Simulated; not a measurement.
FeGe: band-structure calculation (part 2 of 2)

FeGe (12 atoms in the cell); DFT PBE, scalar-relativistic, plane waves, PAW, spin-polarised; cutoff 420 eV, 10×10×6 k-mesh, Gaussian smearing of 0.05 eV, collinear spins. The structure derives from a Materials Project entry.

Geometry of the input (Å; fractional positions):
```
4.9601  0.0000  0.0000
-2.4801  4.2956  0.0000
0.0000  0.0000  8.1144
Fe 0.5000  0.0000  0.0000
Fe 0.5000  0.5000  0.0000
Fe -0.0000  0.5000  0.0000
Ge 0.0000  0.0000  0.0000
Ge 0.3333  0.6667  0.2500
Ge 0.6667  0.3333  0.2500
Fe 0.5000  0.0000  0.5000
Fe 0.5000  0.5000  0.5000
Fe -0.0000  0.5000  0.5000
Ge 0.0000  0.0000  0.5000
Ge 0.3333  0.6667  0.7500
Ge 0.6667  0.3333  0.7500
```

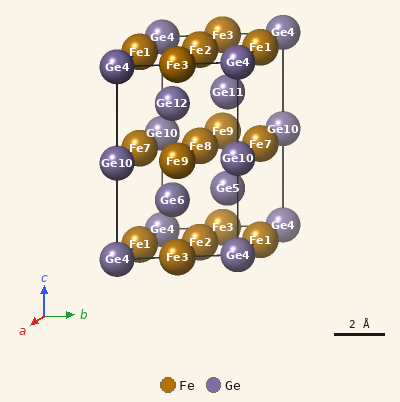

The structure (spheres-only view of the cell of the calculation, seen slightly off an axis; atoms are numbered from 1 in the order of the input).

## Log, continued
```
  k-point 1 ↑: bands = ["-73.0934", "-73.0464", "-73.0464", "-71.3700", "-71.3203", "-71.3203", "-39.4209", "-39.2280", "-39.2280", "-39.1259", "-39.0825", "-39.0825", "-39.0440", "-39.0440", "-39.0295", "-37.7094", "-37.5830", "-37.5830", "-37.4294", "-37.3975", "-37.3826", "-37.3826", "-37.3324", "-37.3324", "-10.1453", "-10.1276", "-10.0770", "-10.0770", "-10.0561", "-10.0561", "-9.9524", "-9.9524", "-9.9351", "-9.9351", "-9.9314", "-9.9314", "-9.9308", "-9.9308", "-9.8879", "-9.8879", "-9.8871", "-9.8871", "-9.8650", "-9.8650", "-9.8600", "-9.8600", "-9.8505", "-9.8415", "-9.8311", "-9.8311", "-9.8282", "-9.8282", "-9.7937", "-9.7921", "2.3466", "3.6888", "4.9954", "6.3044", "7.4965", "8.2056", "8.8653", "10.2493", "10.2493", "10.4508", "10.4530", "11.4364", "11.4364", "11.4453", "11.4453", "11.6933", "11.8461", "11.8461", "11.9823", "11.9823", "12.4233", "12.4583", "12.4583", "12.4963", "12.7966", "12.7966", "13.1002", "13.1002", "13.3637", "13.3637", "13.5565", "13.5609", "13.5609", "14.0889", "14.0889", "14.4528", "15.1256", "15.1328", "15.1733", "15.1733", "15.2413", "15.3693", "15.3693", "15.8191", "16.2308", "16.5205", "16.5766", "16.5766", "17.4318", "18.2062", "18.2062", "18.6333", "19.0877", "19.0877", "19.5995", "20.3174", "20.3174", "21.6549", "21.6549", "22.3759", "23.6887", "24.0319", "25.2929", "25.2929", "25.5496", "25.5496", "26.7579", "26.7579", "27.4168", "27.7008", "27.7008", "27.8871", "28.4777", "28.4777", "29.8098", "30.1255", "30.2641", "30.2641", "30.7358", "31.3192", "31.3192", "31.5728", "31.9555", "31.9555", "32.0224", "32.0224", "32.0348"]
  k-point 2 ↑: bands = ["-73.0934", "-73.0464", "-73.0464", "-71.3700", "-71.3203", "-71.3203", "-39.4209", "-39.2280", "-39.2280", "-39.1259", "-39.0825", "-39.0825", "-39.0440", "-39.0440", "-39.0295", "-37.7094", "-37.5830", "-37.5830", "-37.4294", "-37.3975", "-37.3826", "-37.3826", "-37.3324", "-37.3324", "-10.1452", "-10.1277", "-10.0770", "-10.0770", "-10.0562", "-10.0562", "-9.9523", "-9.9523", "-9.9349", "-9.9349", "-9.9315", "-9.9315", "-9.9311", "-9.9311", "-9.8877", "-9.8877", "-9.8873", "-9.8873", "-9.8639", "-9.8639", "-9.8611", "-9.8611", "-9.8486", "-9.8434", "-9.8305", "-9.8305", "-9.8288", "-9.8288", "-9.7934", "-9.7924", "2.5279", "3.2213", "5.5078", "6.1803", "7.5888", "8.0336", "8.9930", "9.9614", "10.4328", "10.4328", "10.8011", "11.1845", "11.1845", "11.4097", "11.4097", "11.7421", "11.7871", "11.7871", "11.9322", "11.9322", "12.0274", "12.5001", "12.5025", "12.5025", "12.6446", "12.6446", "13.1892", "13.1892", "13.3685", "13.3685", "13.5566", "13.5601", "13.5601", "14.6135", "14.6632", "14.6632", "15.1256", "15.1701", "15.1701", "15.2411", "15.2588", "15.3680", "15.3680", "16.2308", "16.2348", "16.2348", "16.4286", "16.4968", "17.1180", "18.3502", "18.3502", "18.5468", "18.9335", "18.9335", "19.4340", "20.4067", "20.4067", "21.1782", "21.1782", "22.1255", "23.6576", "25.0030", "25.3553", "25.3553", "26.0968", "26.0968", "26.3301", "26.7266", "26.7266", "27.8239", "28.5120", "28.5120", "29.4132", "29.4132", "29.5073", "29.5073", "29.6517", "30.3694", "30.6184", "31.1587", "31.1587", "31.2482", "31.2482", "31.2646", "31.2646", "31.3559", "31.4071"]
  k-point 55 ↓: bands = ["-73.0729", "-73.0670", "-73.0464", "-71.3483", "-71.3420", "-71.3203", "-39.2966", "-39.2606", "-39.1592", "-39.1204", "-39.1070", "-39.1015", "-39.0859", "-39.0825", "-39.0761", "-37.5853", "-37.5585", "-37.5292", "-37.4606", "-37.4348", "-37.4090", "-37.4030", "-37.3826", "-37.3743", "-10.1414", "-10.1239", "-10.0760", "-10.0757", "-10.0551", "-10.0548", "-9.9656", "-9.9656", "-9.9464", "-9.9453", "-9.9304", "-9.9278", "-9.9231", "-9.9209", "-9.9120", "-9.9112", "-9.8688", "-9.8687", "-9.8529", "-9.8528", "-9.8497", "-9.8497", "-9.8445", "-9.8445", "-9.8257", "-9.8257", "-9.8126", "-9.8124", "-9.8075", "-9.8073", "4.6888", "4.6897", "5.2491", "5.2501", "5.5339", "5.6167", "9.5318", "9.5531", "9.7674", "9.9104", "10.0391", "10.1369", "10.7878", "10.9759", "11.5148", "11.5387", "11.8908", "11.9999", "12.0473", "12.0495", "12.0548", "12.5216", "12.5488", "12.7038", "12.9505", "12.9885", "13.0317", "13.1600", "13.2098", "13.7249", "13.7988", "13.8935", "13.9019", "14.2979", "14.3892", "14.6588", "14.8466", "15.1677", "15.1998", "15.3021", "15.3583", "15.6600", "16.2437", "16.5285", "16.5922", "16.6008", "17.1112", "17.3038", "19.5915", "19.6316", "19.8662", "19.9897", "21.0330", "21.0564", "21.0869", "21.2020", "22.0572", "22.1029", "22.2667", "22.3517", "22.4386", "22.5013", "24.2747", "24.3318", "24.4220", "24.5465", "25.2053", "25.3506", "25.8633", "26.0307", "26.1766", "26.3025", "27.6787", "27.7285", "27.8792", "28.0116", "28.7875", "28.8528", "28.9640", "28.9952", "29.5940", "29.7121", "30.6167", "30.6554", "30.8540", "30.9734", "31.2545"]
--- Löwdin populations: 12 sites ---
  site symbol       q [e]    m [muB]
     0     Fe     15.6041     1.5317
     1     Fe     15.6041     1.5317
     2     Fe     15.6041     1.5317
     3     Ge     14.2226    -0.2073
     4     Ge     14.2452    -0.0000
     5     Ge     14.2452    -0.0000
     6     Fe     15.6041    -1.5317
     7     Fe     15.6041    -1.5317
     8     Fe     15.6041    -1.5317
     9     Ge     14.2226     0.2073
    10     Ge     14.2452    -0.0000
    11     Ge     14.2452    -0.0000
  spilling = 0.005274 (of n_electrons = 180.000000)
```

## File populations.tsv
```
# site	symbol	l	j	q_up	q_dn
# orbitals = lowdin
# n_electrons = 180.000000
# spilling = 0.005274
0	Fe	0_3S	-	0.986543	0.986935
0	Fe	0_4S	-	0.279303	0.274530
0	Fe	1_3P	-	2.996779	2.996594
0	Fe	2_3D	-	4.305295	2.778147
1	Fe	0_3S	-	0.986543	0.986935
1	Fe	0_4S	-	0.279303	0.274530
1	Fe	1_3P	-	2.996779	2.996594
1	Fe	2_3D	-	4.305295	2.778147
2	Fe	0_3S	-	0.986543	0.986935
2	Fe	0_4S	-	0.279303	0.274530
2	Fe	1_3P	-	2.996779	2.996594
2	Fe	2_3D	-	4.305295	2.778147
3	Ge	0_4S	-	0.783598	0.767026
3	Ge	1_4P	-	1.224910	1.449414
3	Ge	2_3D	-	4.999140	4.998523
4	Ge	0_4S	-	0.733696	0.733696
4	Ge	1_4P	-	1.390186	1.390186
4	Ge	2_3D	-	4.998712	4.998712
5	Ge	0_4S	-	0.733696	0.733696
5	Ge	1_4P	-	1.390186	1.390186
5	Ge	2_3D	-	4.998712	4.998712
6	Fe	0_3S	-	0.986935	0.986543
6	Fe	0_4S	-	0.274530	0.279303
6	Fe	1_3P	-	2.996594	2.996779
6	Fe	2_3D	-	2.778150	4.305294
7	Fe	0_3S	-	0.986935	0.986543
7	Fe	0_4S	-	0.274530	0.279303
7	Fe	1_3P	-	2.996594	2.996779
7	Fe	2_3D	-	2.778150	4.305294
8	Fe	0_3S	-	0.986935	0.986543
8	Fe	0_4S	-	0.274530	0.279303
8	Fe	1_3P	-	2.996594	2.996779
8	Fe	2_3D	-	2.778150	4.305294
9	Ge	0_4S	-	0.767026	0.783598
9	Ge	1_4P	-	1.449413	1.224909
9	Ge	2_3D	-	4.998523	4.999140
10	Ge	0_4S	-	0.733696	0.733696
10	Ge	1_4P	-	1.390186	1.390186
10	Ge	2_3D	-	4.998712	4.998712
11	Ge	0_4S	-	0.733696	0.733696
11	Ge	1_4P	-	1.390186	1.390186
11	Ge	2_3D	-	4.998712	4.998712
```

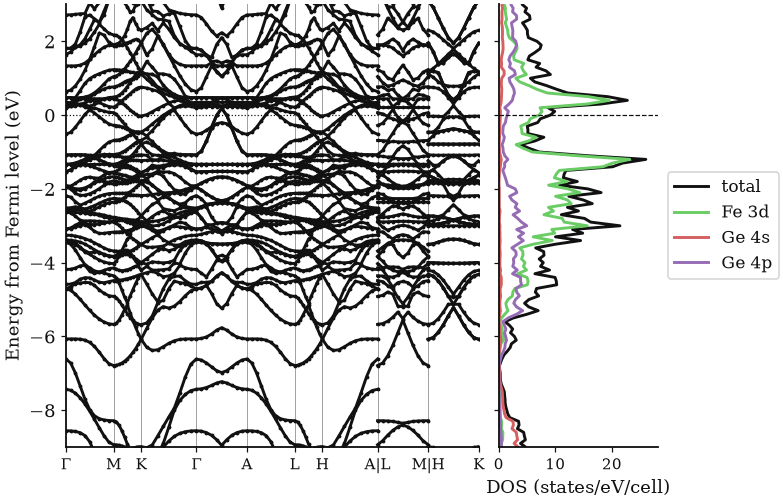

Band structure along Γ–M–K–Γ–A–L–H–A|L–M|H–K and density of states (projected on Löwdin-orthogonalised atomic shells), with energies from the Fermi level. Bands cross the Fermi level: a metal at this level of theory.

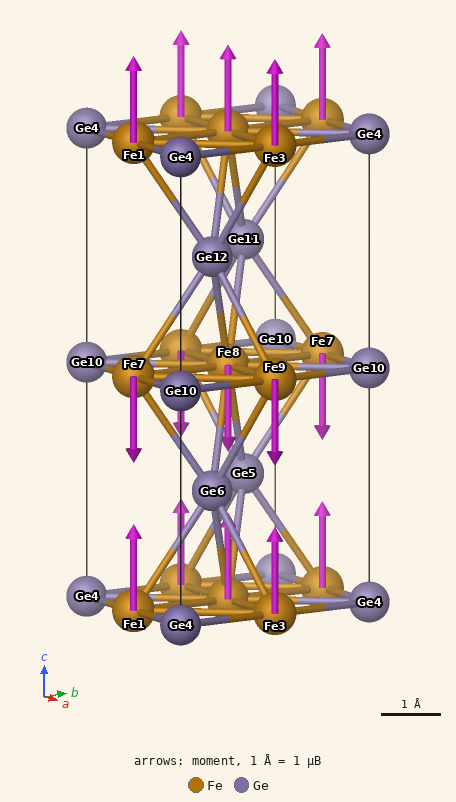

Magnetic moments of the sites as pink arrows (ball-and-stick view of the cell of the calculation, seen slightly off an axis; atoms are numbered from 1 in the order of the input); small moments hardly show. The run is collinear, so the axis drawn is arbitrary. Site moments: Fe1, Fe2, Fe3 (1.50 μB); Fe7, Fe8, Fe9 (−1.50 μB); Ge4 (−0.08 μB); Ge10 (0.08 μB). They are counted near the atoms and needn't add up to the moment of the cell.

Cost: the run behind this (12 atoms in its input, 2 SCF iterations) needed 3.1 min of wall time on 4 threads of Arm Neoverse V1, with a peak memory of 3.7 GiB. Launch command: `dft run input.yaml --threads 4 --pin off --max-ram 10240MiB --backend cpu --events-out ev --progress --plain --runs-dir out`. The host was shared, so the time is rough. The program was a development build.
